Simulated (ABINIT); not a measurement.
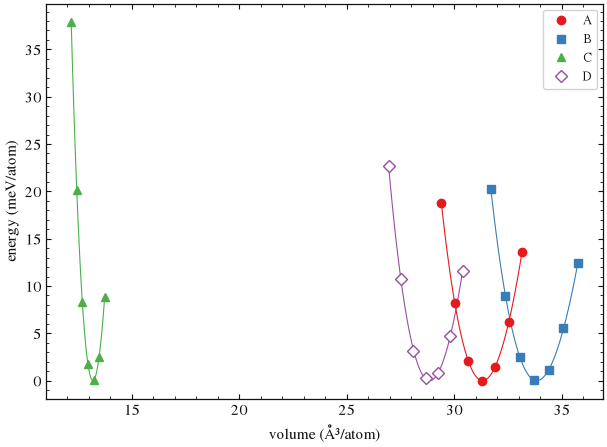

The figure shows the energy against volume, with one curve for each compound, for CdO, PbSe, SnTe and TePb (all in space group Fm-3m (No. 225)). The labels are replaced by letters.

Calculation (ABINIT 10.8.3): plane-wave DFT, no spin polarisation; energies at scaled volumes of the given cell, shape and fractions fixed, counted from the fit's minimum, third-order Birch-Murnaghan fit. Level: PBE with D3(BJ).

```csv
setting,value
occupations,Fermi–Dirac
smearing width,0.05 eV
potentials,JTH PAW PBE v2.0
```

> Which letter stands for which compound?

A: SnTe; B: TePb; C: CdO; D: PbSe.

Keep in mind: pressures at fixed basis lie under the slope of the energies; spin-orbit coupling left out, heavy elements (TePb, PbSe); the cutoff is too low for a sound stress, which is left out (SnTe, TePb, PbSe).

Run times: 4 timed runs behind this (PBE+D3(BJ) equation of state; inputs of 2 atoms) took 62 s to 2.5 min of wall time each, on one thread of Arm Neoverse V1 or Arm Neoverse V2. Launch command: `abinit run.abi > log 2>&1`. The hosts were shared, so the times are rough.
